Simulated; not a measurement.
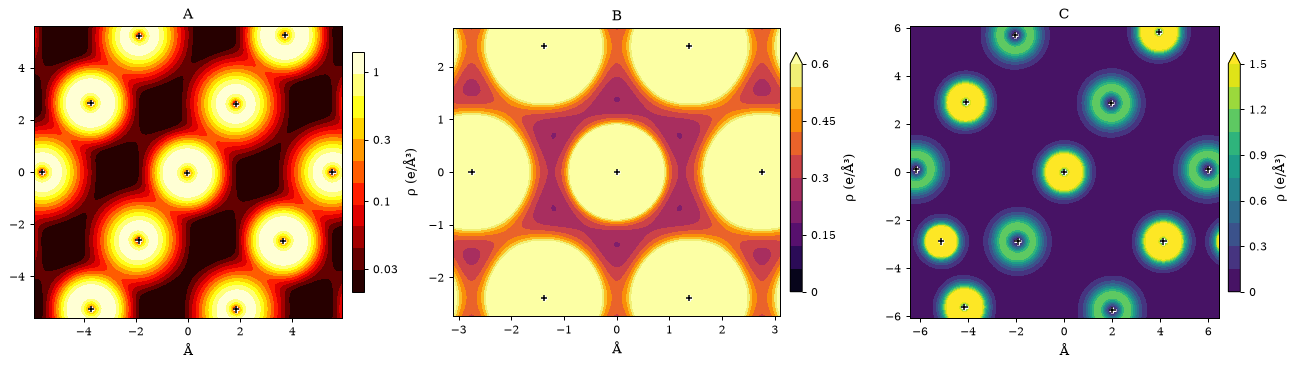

The valence charge density (pseudo) of 3 systems, each on a plane through atoms (crosses mark nuclei in the plane).

All numbers below come from DFT PBE, scalar-relativistic, plane waves, PAW.

System 1: MnPt3, the (111) plane of the conventional cell. Space group Pm-3m; computed pressure about −5 GPa in this cell; computed without spin polarisation.

```
Mn Pt
1.0
     3.89700    0.00000    0.00000
     0.00000    3.89700    0.00000
     0.00000    0.00000    3.89700
Mn Pt
1 3
Direct
  0.00000 0.00000 0.00000
  0.00000 0.50000 0.50000
  0.50000 0.00000 0.50000
  0.50000 0.50000 0.00000
```

System 2: Ba15S17 (cell with a defect), the (010) plane of the calculation cell. 

System 3: Rb16Br16O (cell with a defect), the (010) plane of the calculation cell. 

```yaml
crystal:
  lattice:
    - [-7.01287, 7.01287, -7.01287]
    - [-7.01287, -7.01287, 7.01287]
    - [7.01287, 7.01287, 7.01287]
  atoms:
    - { symbol: Rb, position: [0.23840, 0.23840, 0.48840] }
    - { symbol: Rb, position: [0.00000, 0.50539, 0.50226] }
    - { symbol: Rb, position: [0.00000, 0.25226, 0.75539] }
    - { symbol: Rb, position: [0.74774, 0.74774, 0.50314] }
    - { symbol: Rb, position: [0.74686, 0.49461, 0.74461] }
    - { symbol: Rb, position: [0.74774, 0.25314, 0.99774] }
    - { symbol: Rb, position: [0.50539, 0.00000, 0.50226] }
    - { symbol: Rb, position: [0.49461, 0.74686, 0.74461] }
    - { symbol: Rb, position: [0.49461, 0.49461, 0.99686] }
    - { symbol: Rb, position: [0.50539, 0.25226, 0.25000] }
    - { symbol: Rb, position: [0.25226, 0.00000, 0.75539] }
    - { symbol: Rb, position: [0.25314, 0.74774, 0.99774] }
    - { symbol: Rb, position: [0.25226, 0.50539, 0.25000] }
    - { symbol: Rb, position: [0.00000, 0.00000, 0.01160] }
    - { symbol: Rb, position: [0.00000, 0.76160, 0.25000] }
    - { symbol: Rb, position: [0.76160, 0.00000, 0.25000] }
    - { symbol: Br, position: [0.00000, 0.00000, 0.51160] }
    - { symbol: Br, position: [0.75322, 0.24974, 0.49974] }
    - { symbol: Br, position: [0.75026, 0.00000, 0.75348] }
    - { symbol: Br, position: [0.49652, 0.49652, 0.49678] }
    - { symbol: Br, position: [0.49652, 0.24678, 0.74652] }
    - { symbol: Br, position: [0.50348, 0.00000, 0.00026] }
    - { symbol: Br, position: [0.24974, 0.75322, 0.49974] }
    - { symbol: Br, position: [0.24678, 0.49652, 0.74652] }
    - { symbol: Br, position: [0.24974, 0.24974, 0.00322] }
    - { symbol: Br, position: [0.26160, 0.00000, 0.25000] }
    - { symbol: Br, position: [0.00000, 0.75026, 0.75348] }
    - { symbol: Br, position: [0.00000, 0.50348, 0.00026] }
    - { symbol: Br, position: [0.00000, 0.26160, 0.25000] }
    - { symbol: Br, position: [0.73840, 0.73840, 0.98840] }
    - { symbol: Br, position: [0.75026, 0.50348, 0.25000] }
    - { symbol: Br, position: [0.50348, 0.75026, 0.25000] }
    - { symbol: O, position: [0.00000, 0.00000, 0.25000] }
```

> Match each panel to its system.

Panel A is system 2, Ba15S17: the plane holds Ba and S. Ba–S (3.19 Å): ρ is about 0.16 e/Å³ halfway. Panel B is system 1, MnPt3: the plane holds Mn and Pt. Mn–Pt (2.76 Å): ρ at the midpoint is about 0.32 e/Å³. Panel C is system 3, Rb16Br16O: the plane holds Rb, Br and O. Rb–O (2.90 Å): ρ is about 0.11 e/Å³ halfway.

Wall time of the runs: PBE single point (4 atoms), 14 s on one thread of Arm Neoverse V1; PBE relaxation (2 runs, 32 to 33 atoms), 29 s to 1.7 min each on 4 threads of Arm Neoverse V2. Launch command of the longest: `dft run input.yaml --threads 4 --pin off --max-ram 6144MiB --backend cpu --events-out ev --progress --plain --runs-dir out`. This isn't a like-for-like benchmark. The hosts were shared with other jobs. The program was a development build.
